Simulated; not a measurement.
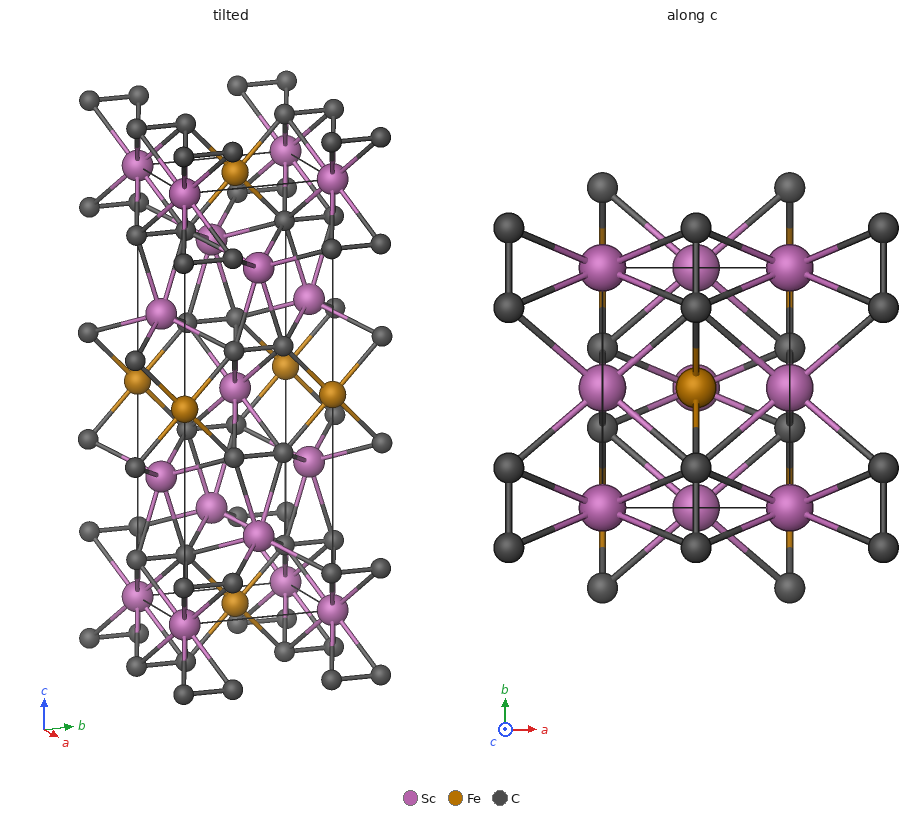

This ball-and-stick model is shown slightly off an axis and along the c axis. The lines enclose the conventional unit cell; boundary atoms appear with their images. Some atoms of the next cells are drawn as well.

Cell parameters: a = 3.39 Å, b = 4.35 Å, c = 12.09 Å, α = 90.00°, β = 90.00°, γ = 90.00°.

The composition is Sc3FeC4.

Q: What lattice type does the structure have?

A: Body-centred orthorhombic.

Q: Which space group does it belong to?

A: Immm (No. 71), with Sc on 2a, Sc on 4j, Fe on 2c and C on 8l.

Q: What lies around Fe?

A: Each Fe has four C in a square planar arrangement at about 2.1 Å.

Q: How many neighbours does C have, and of what kind?

A: Five Sc, one C and one Fe (about 2.4 Å to Sc, 1.4 Å to C, 2.1 Å to Fe).

Q: What is the topology of the bonding, in broad terms?

A: The bonds build a three-dimensional framework.

The initial geometry was a measured structure from the Crystallography Open Database. The geometry was optimised with the program, DFT PBE, scalar-relativistic, plane waves, PAW.

Run time: the PBE cell relaxation behind this (8 atoms in its input) took 33 min of wall time on one thread of Arm Neoverse V2, with a peak memory of 2.1 GiB. Command: `dft run input.yaml --threads 1 --pin off --max-ram 2560MiB --backend cpu --events-out ev --progress --plain --runs-dir out`. The host was shared with other jobs. The program was a development build.
